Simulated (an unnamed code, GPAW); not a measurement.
Misses of the computed band gap against measured values for 7 crystals, in order of the measured value (0.19 to 7.77 eV). Calculated with the unnamed code, GPAW for static lattices; spin-orbit coupling is off unless named.

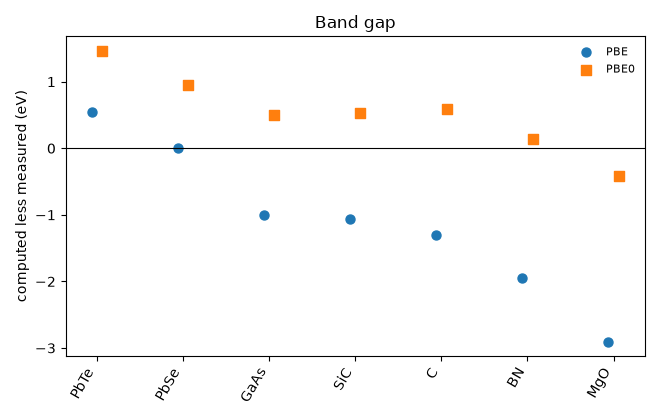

> Read the plot: how do the levels err?

PBE0 lies closest. Mean absolute errors: PBE0 0.66, PBE 1.25 eV; mean signed errors: PBE -1.09, PBE0 +0.54. The worst miss is PBE on MgO (-2.91). Measured values are compiled from printed reference works.

The unnamed code was a development build.
